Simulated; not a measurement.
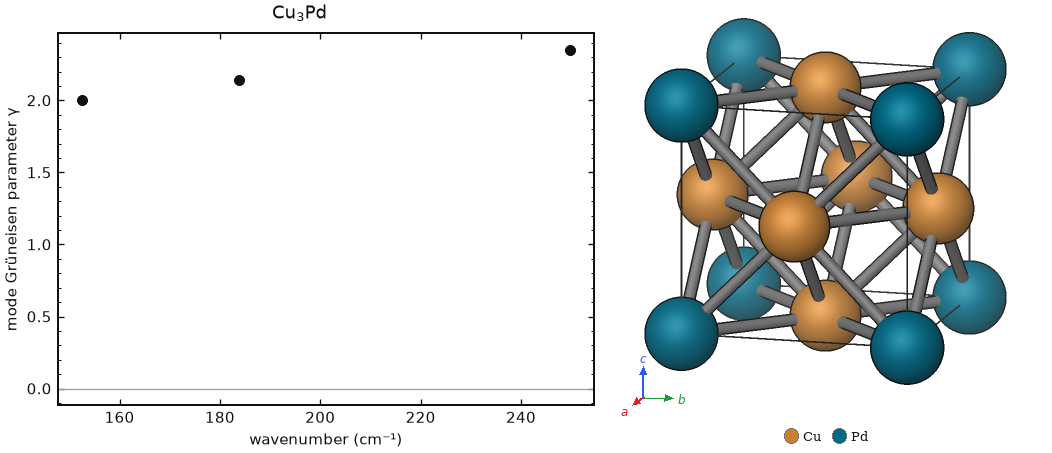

The picture above shows the mode Grüneisen parameters against frequency for Cu₃Pd, space group Pm-3m (No. 221). The cell is drawn beside the plot.

The given structure:
```yaml
crystal:
  lattice:
    - [3.65495, 0.00000, 0.00000]
    - [0.00000, 3.65495, 0.00000]
    - [0.00000, 0.00000, 3.65495]
  atoms:
    - { symbol: Cu, position: [0.00000, 0.50000, 0.50000] }
    - { symbol: Cu, position: [0.50000, 0.00000, 0.50000] }
    - { symbol: Cu, position: [0.50000, 0.50000, 0.00000] }
    - { symbol: Pd, position: [0.00000, 0.00000, 0.00000] }
```

Calculation: mode Grüneisen parameters, minus d ln(frequency) over d ln(volume), from cells at 0.98 and 1.02 times the rest volume with shape and atoms relaxed, modes matched by rank; plane waves with PAW datasets, Γ-centred k mesh. Level: PBEsol, no spin polarisation.

| setting | value |
| --- | --- |
| wave cutoff | 420 eV |
| k mesh | 12×12×12 |
| occupations | Fermi–Dirac |
| smearing width | 0.15 eV |
| phonon method | linear response |
| q mesh | 1×1×1 |

Q: What range do the mode Grüneisen parameters cover, and does any mode soften under pressure?

A: They run from 2.00 to 2.35; none is negative, so every mode shown stiffens under compression.

Keep in mind: metal sensitive to the k mesh.

The computed values:

```tsv
at	frequency (cm⁻¹)	γ
(0 0 0)	152.5	2.00
(0 0 0)	152.5	2.00
(0 0 0)	152.5	2.00
(0 0 0)	183.9	2.14
(0 0 0)	183.9	2.14
(0 0 0)	183.9	2.14
(0 0 0)	249.7	2.35
(0 0 0)	249.7	2.35
(0 0 0)	249.7	2.35
```

Wall time of the runs: PBEsol single point (2 runs, 4 atoms), 12 s each; PBEsol cell relaxation (4 atoms), 44 s; PBEsol phonon run (3 runs), 6.5 to 12 min each. They ran on one thread of Arm Neoverse V1 or Arm Neoverse V2. Launch command: `dft run input.yaml --threads 1 --pin off --max-ram 3072MiB --backend cpu --events-out ev --progress --plain --runs-dir out`. This isn't a like-for-like benchmark. The hosts were shared, and the program was a development build.
